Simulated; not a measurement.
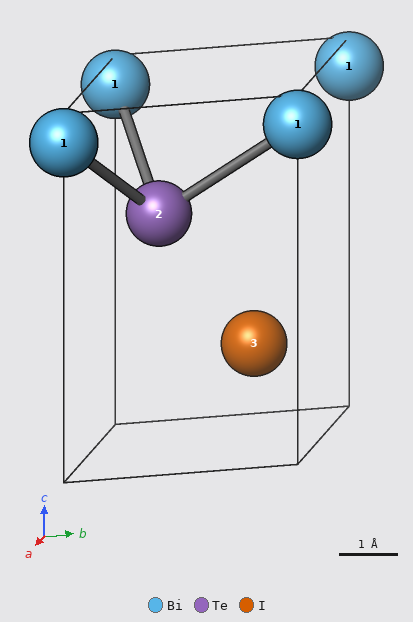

Figure 1. The starting structure (ball-and-stick view of the cell of the calculation, seen slightly off an axis; atoms are numbered from 1 in the order of the input). Near neighbours in the crystal (not all of them lie inside the picture): Bi has 3 I at 3.23 Å and 3 Te at 3.00 Å; Te has 3 Bi at 3.00 Å; I has 3 Bi at 3.23 Å.

BiTeI: geometry relaxation

The run: geometry relaxation of BiTeI (P3m1, 3 atoms in the cell). Method and program: DFT PBEsol, scalar-relativistic, plane waves, PAW, no spin polarisation.

The structure derives from a Materials Project entry. Figures and captions count atoms from 1; the log counts them from 0 in places.

Output
```
Engine: dft, x86_64-unknown-linux-gnu
Pseudopotentials: kind: paw
Pseudopotential: Bi, paw, valence charge 15, recommended cutoff 420 eV (normal), Bi.paw
Pseudopotential: Te, paw, valence charge 16, recommended cutoff 420 eV (normal), Te.paw
Pseudopotential: I, paw, valence charge 17, recommended cutoff 420 eV (normal), I.paw
Functional definition: PBEsol
  exchange = pbesol_x
  correlation = pbesol_c
Crystal: 3 atoms, lattice volume = 103.778 Å³
Basis set: ecut = 420 eV, 1973 PW (Γ), exchange–correlation on 60×60×90 points (8 copies of the dense FFT grid, shifted against one another)
Bands: 29, of which v1, the nominal top of the filled ones, is band 24 counted from 1 (23 counted from 0)
Symmetry: 6 space group operations
Space group: P3m1 (ITA 156), of the structure as read, at distance tolerance 4.7e-5 Å
k-points: 43 of 324 (time reversal used)
Non-local potential: Bi, projectors of the file, l = 0: 2, l = 1: 2, l = 2: 2, l = 3: 2
Non-local potential: Te, projectors of the file, l = 0: 2, l = 1: 2, l = 2: 2, l = 3: 2
Non-local potential: I, projectors of the file, l = 0: 2, l = 1: 2, l = 2: 2, l = 3: 2
PAW form: soft (Blöchl's): semilocal exchange-correlation on the pseudo side does not see the compensation charge
PAW frozen core: Bi, regenerated for the run's functional, and the local potential with it (the file was generated under x = pbe(κ = 0.804, μ = 0.2195149727645171), c = pbe(β = 0.06672455060314922))
PAW frozen core: Te, regenerated for the run's functional, and the local potential with it (the file was generated under x = pbe(κ = 0.804, μ = 0.2195149727645171), c = pbe(β = 0.06672455060314922))
PAW frozen core: I, regenerated for the run's functional, and the local potential with it (the file was generated under x = pbe(κ = 0.804, μ = 0.2195149727645171), c = pbe(β = 0.06672455060314922))
PAW one-centre angular grid: Bi, 590 points (default); XC on 64 Gauss nodes
PAW one-centre angular grid: Te, 590 points (default); XC on 64 Gauss nodes
PAW one-centre angular grid: I, 590 points (default); XC on 64 Gauss nodes
Initial density: superposition of atomic densities (neutral atoms: chi_scale 0, normalization atom), corrected by the library's trained network
Initial wavefunctions: pseudopotential atomic-orbital guess
Functional: x = pbesol(κ = 0.804, μ = 0.12345679012345678), c = pbesol(β = 0.046)
SCF iter   1: F=—  HF=-26576.802514 eV  |F-HF|=—  |Δ(HF+E_count)|=         —  Δρ=2.11e-3  dr2=7.08e-3  ethr=1.77e-3  ⟨swp⟩=5.4  Hψ=4671  notcnv=0  defer=118
preconditioner: auto → Resta (q_TF=auto, 2.399 Å⁻¹)  ε∞=3.9  [insulator: Δε(μ)=0.988 eV  Ē_g=9.100 eV  n_scr=22 (ndim 8)  ℏωp=15.5 eV  f_vac=0.027  ε∞_Penn≈3.9]
SCF iter   2: F=—  HF=-26576.798706 eV  |F-HF|=—  |Δ(HF+E_count)|=   3.81e-3  Δρ=1.18e-3  dr2=1.33e-3  ethr=1.48e-5  ⟨swp⟩=3.0  Hψ=2561  notcnv=0  defer=126
SCF iter   3: F=—  HF=-26576.798604 eV  |F-HF|=—  |Δ(HF+E_count)|=   1.02e-4  Δρ=3.01e-4  dr2=1.01e-4  ethr=2.76e-6  ⟨swp⟩=2.8  Hψ=2281  notcnv=0  defer=126
SCF iter   4: F=—  HF=-26576.798610 eV  |F-HF|=—  |Δ(HF+E_count)|=   5.94e-6  Δρ=1.26e-4  dr2=1.93e-5  ethr=2.11e-7  ⟨swp⟩=2.9  Hψ=2265  notcnv=0  defer=109
SCF iter   5: F=—  HF=-26576.798625 eV  |F-HF|=—  |Δ(HF+E_count)|=   1.55e-5  Δρ=2.91e-5  dr2=1.53e-6  ethr=4.02e-8  ⟨swp⟩=3.0  Hψ=2022  notcnv=0  defer=98
SCF iter   6: F=—  HF=-26576.798625 eV  |F-HF|=—  |Δ(HF+E_count)|=   1.93e-7  Δρ=1.05e-5  dr2=1.75e-7  ethr=3.18e-9  ⟨swp⟩=2.0  Hψ=2021  notcnv=0  defer=98
SCF iter   7: F=-26576.798626 eV  HF=-26576.798626 eV  |F-HF|=1.45e-8  |Δ(HF+E_count)|=   1.80e-7  Δρ=2.91e-6  dr2=1.66e-8  ethr=2.08e-10  ⟨swp⟩=18.3  Hψ=12025  notcnv=0
SCF 1 converged in 7 iterations: F = -26576.798626 eV  dr2 = 1.66e-8
  greatest PAW one-centre occupation: 0.999 electrons in one spin orbital (limit 2), on the I atom at site 2 (counted from 0), in its partial waves of l = 2
relax step   1: F+E_penalty+E_count = -26576.79862554 eV  Δ(F+E_penalty+E_count) = +0.000e0 eV  max|allowed force component| = 1.077e-2 eV/Å  Δτ_max = 0.0000 Å  P = +1.847 GPa  Ω = 103.778 Å³  (7 SCF iters, dr2 threshold 1.00e-7 eV, accepted)
Crystal: 3 atoms, lattice volume = 103.630 Å³
Initial density: handed on by an earlier stage of this run
Initial wavefunctions: those handed on with the density
iter 1 solved again at ethr=8.72e-8 eV; its pass at ethr=3.10e-3 eV (dr2=4.19e-5 eV) is discarded
SCF iter   1: F=—  HF=-26576.796916 eV  |F-HF|=—  |Δ(HF+E_count)|=         —  Δρ=9.89e-5  dr2=4.03e-5  ethr=8.72e-8  ⟨swp⟩=2.2  Hψ=5340  notcnv=0  defer=121
preconditioner: auto → Resta (q_TF=auto, 2.400 Å⁻¹)  ε∞=3.9  [insulator: Δε(μ)=1.001 eV  Ē_g=9.118 eV  n_scr=22 (ndim 8)  ℏωp=15.5 eV  f_vac=0.024  ε∞_Penn≈3.9]
SCF iter   2: F=—  HF=-26576.796913 eV  |F-HF|=—  |Δ(HF+E_count)|=   2.30e-6  Δρ=3.68e-5  dr2=3.55e-6  ethr=8.39e-8  ⟨swp⟩=2.0  Hψ=1345  notcnv=0  defer=92
SCF iter   3: F=—  HF=-26576.796912 eV  |F-HF|=—  |Δ(HF+E_count)|=   1.68e-6  Δρ=1.51e-5  dr2=3.89e-7  ethr=7.40e-9  ⟨swp⟩=2.2  Hψ=1614  notcnv=0  defer=88
SCF iter   4: F=—  HF=-26576.796912 eV  |F-HF|=—  |Δ(HF+E_count)|=   8.14e-8  Δρ=4.81e-6  dr2=3.95e-8  ethr=8.11e-10  ⟨swp⟩=2.0  Hψ=2050  notcnv=0  defer=88
SCF iter   5: F=-26576.796912 eV  HF=-26576.796912 eV  |F-HF|=5.97e-10  |Δ(HF+E_count)|=  3.89e-10  Δρ=1.25e-6  dr2=3.42e-9  ethr=1.63e-11  ⟨swp⟩=14.6  Hψ=10779  notcnv=0
SCF 2 converged in 5 iterations: F = -26576.796912 eV  dr2 = 3.42e-9
relax step   2: F+E_penalty+E_count = -26576.79691155 eV  Δ(F+E_penalty+E_count) = +1.714e-3 eV  max|allowed force component| = 7.114e-3 eV/Å  Δτ_max = 0.0016 Å  P = +1.939 GPa  Ω = 103.630 Å³  energy of the carried Pulay correction = +2.486e-5 eV  (5 SCF iters, dr2 threshold 7.81e-9 eV, accepted)
Crystal: 3 atoms, lattice volume = 103.686 Å³
iter 1 solved again at ethr=5.35e-9 eV; its pass at ethr=3.10e-3 eV (dr2=2.57e-6 eV) is discarded
SCF iter   1: F=—  HF=-26576.797564 eV  |F-HF|=—  |Δ(HF+E_count)|=         —  Δρ=2.80e-5  dr2=2.31e-6  ethr=5.35e-9  ⟨swp⟩=3.1  Hψ=5611  notcnv=0  defer=47
preconditioner: auto → Resta (q_TF=auto, 2.400 Å⁻¹)  ε∞=3.9  [insulator: Δε(μ)=0.999 eV  Ē_g=9.116 eV  n_scr=22 (ndim 8)  ℏωp=15.5 eV  f_vac=0.024  ε∞_Penn≈3.9]
SCF iter   2: F=—  HF=-26576.797569 eV  |F-HF|=—  |Δ(HF+E_count)|=   4.96e-6  Δρ=1.17e-5  dr2=2.63e-7  ethr=4.81e-9  ⟨swp⟩=2.0  Hψ=1345  notcnv=0  defer=47
SCF iter   3: F=—  HF=-26576.797569 eV  |F-HF|=—  |Δ(HF+E_count)|=   6.80e-8  Δρ=4.34e-6  dr2=2.83e-8  ethr=5.48e-10  ⟨swp⟩=2.1  Hψ=1565  notcnv=0  defer=47
SCF iter   4: F=-26576.797569 eV  HF=-26576.797569 eV  |F-HF|=1.30e-9  |Δ(HF+E_count)|=   5.08e-9  Δρ=1.04e-6  dr2=2.86e-9  ethr=1.23e-11  ⟨swp⟩=13.2  Hψ=10574  notcnv=0
SCF 3 converged in 4 iterations: F = -26576.797569 eV  dr2 = 2.86e-9
relax step   3: F+E_penalty+E_count = -26576.79756883 eV  Δ(F+E_penalty+E_count) = -6.573e-4 eV  max|allowed force component| = 1.283e-3 eV/Å  Δτ_max = 0.0004 Å  P = +1.903 GPa  Ω = 103.686 Å³  energy of the carried Pulay correction = +1.555e-5 eV  (4 SCF iters, dr2 threshold 5.91e-9 eV, accepted)
Initial wavefunctions: pseudopotential atomic-orbital guess (no wavefunctions were taken with the density)
iter 1 solved again at ethr=2.39e-7 eV; its pass at ethr=3.10e-3 eV (dr2=1.15e-4 eV) is discarded
SCF iter   1: F=—  HF=-26576.797550 eV  |F-HF|=—  |Δ(HF+E_count)|=         —  Δρ=1.64e-6  dr2=3.19e-9  ethr=2.39e-7  ⟨swp⟩=3.3  Hψ=8208  notcnv=0  defer=128
eigensolver tolerance schedule: the retry pair's looser diagonalisation over-reported the residual by 35978.49 of it (diagonalisation noise at an unbounded share of the residual, at the tolerance the schedule requests for it); recorded, not acted on — ethr = c·dr2/N_el stays at c = 1.0e-1
preconditioner: auto → Resta (q_TF=auto, 2.400 Å⁻¹)  ε∞=3.9  [insulator: Δε(μ)=1.000 eV  Ē_g=9.118 eV  n_scr=22 (ndim 8)  ℏωp=15.5 eV  f_vac=0.024  ε∞_Penn≈3.9]
SCF iter   2: F=—  HF=-26576.797556 eV  |F-HF|=—  |Δ(HF+E_count)|=   5.69e-6  Δρ=1.11e-6  dr2=1.36e-9  ethr=6.65e-12  ⟨swp⟩=4.0  Hψ=3951  notcnv=0  defer=124
SCF iter   3: F=—  HF=-26576.797556 eV  |F-HF|=—  |Δ(HF+E_count)|=  2.76e-10  Δρ=6.51e-7  dr2=4.84e-10  ethr=2.84e-12  ⟨swp⟩=2.0  Hψ=2236  notcnv=0  defer=124
SCF iter   4: F=—  HF=-26576.797556 eV  |F-HF|=—  |Δ(HF+E_count)|=  2.91e-11  Δρ=1.84e-7  dr2=5.25e-11  ethr=1.01e-12  ⟨swp⟩=2.0  Hψ=2236  notcnv=0  defer=124
SCF iter   5: F=—  HF=-26576.797556 eV  |F-HF|=—  |Δ(HF+E_count)|=  1.82e-11  Δρ=1.64e-7  dr2=2.75e-11  ethr=1.00e-12  ⟨swp⟩=1.0  Hψ=1204  notcnv=0  defer=124
SCF iter   6: F=-26576.797556 eV  HF=-26576.797556 eV  |F-HF|=7.28e-12  |Δ(HF+E_count)|=  3.64e-12  Δρ=5.35e-8  dr2=2.75e-12  ethr=1.00e-12  ⟨swp⟩=14.0  Hψ=9090  notcnv=0
SCF 4 converged in 6 iterations: F = -26576.797556 eV  dr2 = 2.75e-12
relax step   4: F+E_penalty+E_count = -26576.79755612 eV  Δ(F+E_penalty+E_count) = +1.272e-5 eV  max|allowed force component| = 1.286e-3 eV/Å  Δτ_max = 0.0000 Å  P = +1.903 GPa  Ω = 103.686 Å³  stress off target by 6.14e-3 GPa  SCF on the basis re-selected at this cell (its energy is not comparable with the rows above)  (6 SCF iters)
```

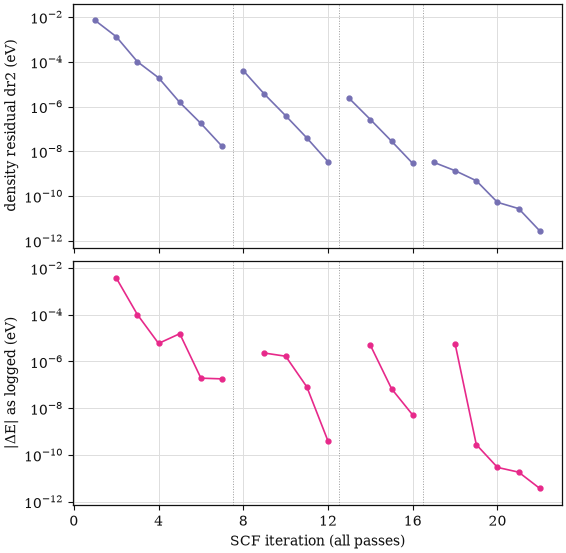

Figure 2. Convergence of the self-consistent field: density residual dr2 and size of the energy change against the SCF iteration. The dotted lines part the SCF passes of the relaxation: geometry steps, rejected trials and re-solves on a re-selected basis. The passes take 7, 5, 4 and 6 iterations.

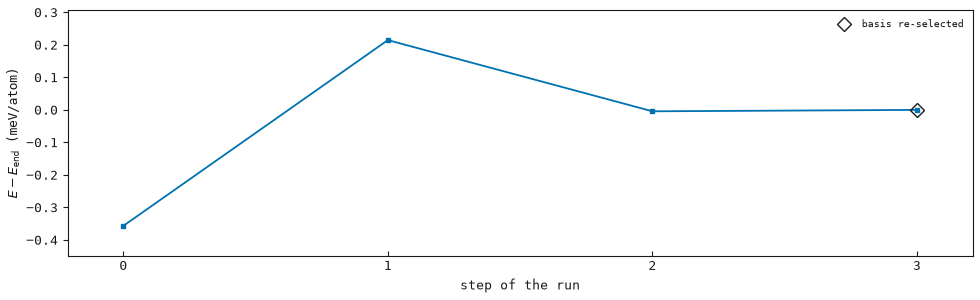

Figure 3. Progress of the relaxation, step by step (the first geometry is step 0 here and step 1 in the log). After 2 geometry steps the energy has risen by 0.4 meV per atom. With the target pressure of 1.9 GPa, the enthalpy E + pV changes by next to nothing (0.0 meV per atom). The largest force component goes from 0.011 to 0.0013 eV/Å. Pressure: 1.85 GPa at the start and 1.90 GPa at the end. The atoms keep their places relative to the cell (all moves are under 0.005 Å). Cell: a = b 4.260 → 4.258 Å (0.0 %), c 6.602 → 6.603 Å (0.0 %). Volume −0.1 %. The space group stays P3m1 (No. 156). A last SCF at the same geometry on a re-selected plane-wave basis shifts the energy by +0.0 meV per atom. (Atoms are counted from 1 in the order of the input.)

```
basis re-selected at this cell: Δ(F+E_penalty+E_count) = +1.272e-5 eV, ΔP = +0.000 GPa vs the last step (what re-selecting the basis moved, of the pressure what is left beyond the Pulay correction that the steps carried, after the strain that the cell walked since its last selection, with what the two solves' SCF thresholds leave and, on support functions, any second-order correction that the steps lacked; it is no measure of the basis error at this ecutwfc). This SCF's stress stands 6.14e-3 GPa from its target on what of the cell is left free (relax.cell.stress_tol is 2.00e-2 GPa) and its largest allowed force component is 1.29e-3 eV/Å (relax.f_tol is 2.00e-3 eV/Å): within both
SCF converged after 6 iterations
Free energy (F): -26576.797556 eV
Harris-Foulkes:  -26576.797556 eV  (|F-HF|=7.28e-12)
Internal energy: -26576.797556 eV  (E = F + TS)
E sigma→0 (E₀):  -26576.797556 eV
Fermi energy:    8.534418 eV
--- Per-component energies (eV) ---
  E_band       = -729.897281
  E_kinetic    = 673.029062
  E_local      = -4701.557355  (includes V_loc(G=0)·N_el)
  E_nonlocal   = 166.213059
  E_hartree    = 2296.645769
  E_xc         = -402.080497
  E_vxc        = -378.197460  (∫ρ·V_xc dr)
  E_paw        = -19829.474324  (= ΣΔE_a)
  E_vpaw       = -1082.675531  (= ΣTr[D̂ρ^β])
  E_aug_tail   = -0.000643  (compensation charges beyond the density's cutoff)
  E_ewald      = -4780.449336
  E_core_change = 0.876709  (= ΣΔE_core)
  E_smearing   = -0.000000  (= −TS)
  E_closure    = 0.000000  (closes the sum)
  Σ components = -26576.797556   (vs F -26576.797556, Δ=0.00e0)
--- Forces (eV/Å), atoms counted from 1 ---
  atom   1  Bi     0.00000000    -0.00000000    -0.00063528
  atom   2  Te     0.00000000     0.00000000     0.00128630
  atom   3  I     -0.00000000    -0.00000000    -0.00065019
  max |Σ_I F_I| component: 8.22e-7 eV/Å
--- Stress (GPa, compression-positive) ---
        1.901223       0.000000       0.000000
        0.000000       1.901223      -0.000000
        0.000000      -0.000000       1.906142
  P = ⅓ Tr σ = 1.9029 GPa (19.029 kbar)
--- Band table (eV; the first three rows and the last of 43) ---
  k-point 0: bands = ["-36.2704", "-36.2588", "-36.2588", "-36.2204", "-36.2204", "-27.8998", "-27.8998", "-27.8927", "-27.8927", "-27.8899", "-14.4172", "-14.4172", "-14.4065", "-14.4000", "-14.4000", "-5.1566", "-3.3481", "-0.5412", "6.2333", "6.9089", "6.9089", "7.3561", "7.3561", "7.4491", "10.1255", "10.4906", "10.4906", "14.0251", "14.8017"]
  k-point 1: bands = ["-36.2704", "-36.2588", "-36.2588", "-36.2204", "-36.2204", "-27.8998", "-27.8998", "-27.8927", "-27.8927", "-27.8899", "-14.4172", "-14.4172", "-14.4065", "-14.4000", "-14.4000", "-5.0496", "-3.6378", "-0.1843", "5.5725", "6.8130", "6.8130", "7.5400", "7.5400", "8.0334", "9.8721", "10.2701", "10.2701", "13.6515", "15.0191"]
  k-point 2: bands = ["-36.2705", "-36.2588", "-36.2588", "-36.2204", "-36.2204", "-27.8998", "-27.8998", "-27.8927", "-27.8927", "-27.8899", "-14.4172", "-14.4172", "-14.4065", "-14.4000", "-14.4000", "-4.9014", "-3.9375", "0.1665", "5.0702", "6.7495", "6.7495", "7.7044", "7.7044", "8.5344", "9.5342", "10.0494", "10.0494", "13.3359", "14.7936"]
  k-point 42: bands = ["-36.2701", "-36.2589", "-36.2589", "-36.2201", "-36.2201", "-27.8993", "-27.8990", "-27.8927", "-27.8926", "-27.8889", "-14.4252", "-14.4185", "-14.3971", "-14.3970", "-14.3947", "-3.8210", "-2.3265", "-2.0609", "3.7555", "4.1373", "4.2302", "7.3333", "7.5747", "7.8955", "9.9743", "10.5483", "10.9949", "15.0010", "15.4359"]
--- Relaxed structure (3 steps of the walk, 3 accepted, 1 SCFs on fresh bases) ---
  F+E_penalty+E_count = -26576.79755612 eV   max|allowed force component| = 1.286e-3 eV/Å   (the final SCF, on the basis selected at the relaxed cell)
  cell:  # Å, volume = 103.6857 Å³
    - [4.258205074951388, 0.0, 1.862389053338678e-33]
    - [-2.129102537475694, 3.6877137694317215, -7.382699454354728e-33]
    - [2.8862648167840222e-33, -1.1545059267136089e-32, 6.602908347409689]
  atoms:
    - { symbol: Bi, position: [-1.5535160554272797e-34, -6.960038947855967e-35, 0.9208652774238272] }
    - { symbol: Te, position: [0.6666666666666667, 0.33333333333333337, 0.6598324658103802] }
    - { symbol: I, position: [0.33333333333333337, 0.6666666666666667, 0.23860224666579266] }
```

Trajectory as extended XYZ (Å, eV, eV/Å), 4 frames, from step=1 to step=4
```
3
Lattice="4.2603 0.0000 0.0000 -2.1301 3.6895 0.0000 0.0000 0.0000 6.6024" Properties=species:S:1:pos:R:3:forces:R:3 step=1 energy=-26576.79863 pressure_GPa=1.85
Bi    0.0000    0.0000    6.0792    0.0000   0.0000   0.0038
Te    2.1301    1.2298    4.3559    0.0000   0.0000   0.0070
I     0.0000    2.4597    1.5767    0.0000   0.0000  -0.0108
3
Lattice="4.2576 0.0000 0.0000 -2.1288 3.6872 0.0000 0.0000 0.0000 6.6011" Properties=species:S:1:pos:R:3:forces:R:3 step=2 energy=-26576.79691 pressure_GPa=1.94
Bi    0.0000    0.0000    6.0786    0.0000   0.0000   0.0044
Te    2.1288    1.2291    4.3560    0.0000   0.0000  -0.0071
I     0.0000    2.4582    1.5748    0.0000   0.0000   0.0027
3
Lattice="4.2582 0.0000 0.0000 -2.1291 3.6877 0.0000 0.0000 0.0000 6.6029" Properties=species:S:1:pos:R:3:forces:R:3 step=3 energy=-26576.79757 pressure_GPa=1.90
Bi    0.0000    0.0000    6.0804    0.0000   0.0000  -0.0006
Te    2.1291    1.2292    4.3568    0.0000   0.0000   0.0013
I     0.0000    2.4585    1.5755    0.0000   0.0000  -0.0007
3
Lattice="4.2582 0.0000 0.0000 -2.1291 3.6877 0.0000 0.0000 0.0000 6.6029" Properties=species:S:1:pos:R:3:forces:R:3 step=4 energy=-26576.79756 pressure_GPa=1.90
Bi    0.0000    0.0000    6.0804    0.0000   0.0000  -0.0006
Te    2.1291    1.2292    4.3568    0.0000   0.0000   0.0013
I     0.0000    2.4585    1.5755    0.0000   0.0000  -0.0006
```

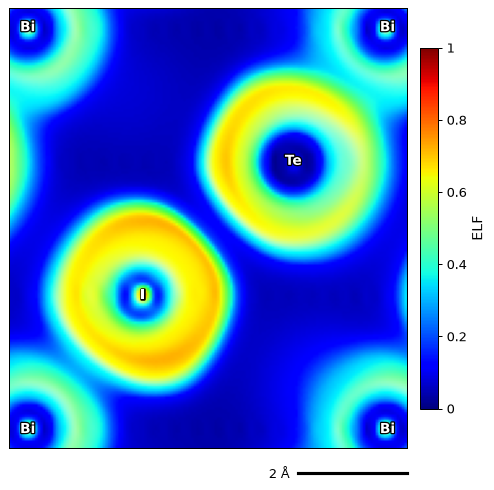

Figure 4. ELF on the (110) plane of the conventional cell. The section cuts through Bi, Te and I sites. Bi–Te (3.00 Å): the ELF peaks at about 0.65 in the valence shell of Te, 1.3 Å from its nucleus, and drops to about 0.35 between the two atoms. Bi–I (3.23 Å): the ELF peaks at about 0.70 in the valence shell of I, 1.2 Å from its nucleus, and drops to about 0.30 between the two atoms. The strong features right at Bi lie inside the PAW spheres (semicore, d or f shells) and say nothing about bonding. The fields are those of the smooth PAW valence density.

The run was set up as follows.

Input
```yaml
crystal:
  lattice:
    - [4.2602680058, 0.0, 0.0]
    - [-2.1301340029, 3.68950032, 0.0]
    - [0.0, 0.0, 6.6024129777]
  atoms:
    - { symbol: Bi, position: [0.0, 0.0, 0.9207510162] }
    - { symbol: Te, position: [0.6666666667, 0.3333333333, 0.6597498235] }
    - { symbol: I, position: [0.3333333333, 0.6666666667, 0.2387991502] }
basis:
  ecutwfc: 420
kpoints:
  mp_grid: { grid: [9, 9, 4] }
hamiltonian:
  xc: pbesol
scf:
  occupations: { method: fixed }
output:
  forces: true
  stress: true
  eigenvalues: true
  write_density: true
  write_potential: true
  elf: true
  volumetric_format: npy
relax:
  adjacent_minimum: "off"
  f_tol: 0.002
  max_steps: 60
  cell: { stress_tol: 0.02, p_target: 1.9 }
```

Run as:
```bash
dft run input.yaml --threads 4 --pin off --max-ram 10240MiB --backend cpu --events-out ev --progress --plain --runs-dir out
```

Summary

```csv
quantity,value
outcome,converged
space group (tolerance 0.01 Å),P3m1 (156)
electrons treated,48
free energy,−26576.7976 eV
Fermi energy,8.534 eV
gap on the k-point mesh,1.00 eV
pressure,1.90 GPa
final volume,103.69 Å³
largest force (length of the vector) at the end,0.001 eV/Å
final cell,"a = 4.258 Å, b = 4.258 Å, c = 6.603 Å, α = 90.00°, β = 90.00°, γ = 120.00°"
hardware,"4 threads of Intel Xeon @ 2.50GHz (Skylake/Cascade Lake), 189 GiB of memory available, shared host"
wall time,30 s (CPU time 1.8 min)
peak memory,0.52 GiB
```

Remarks

Spin–orbit coupling is left out, which matters for Bi.
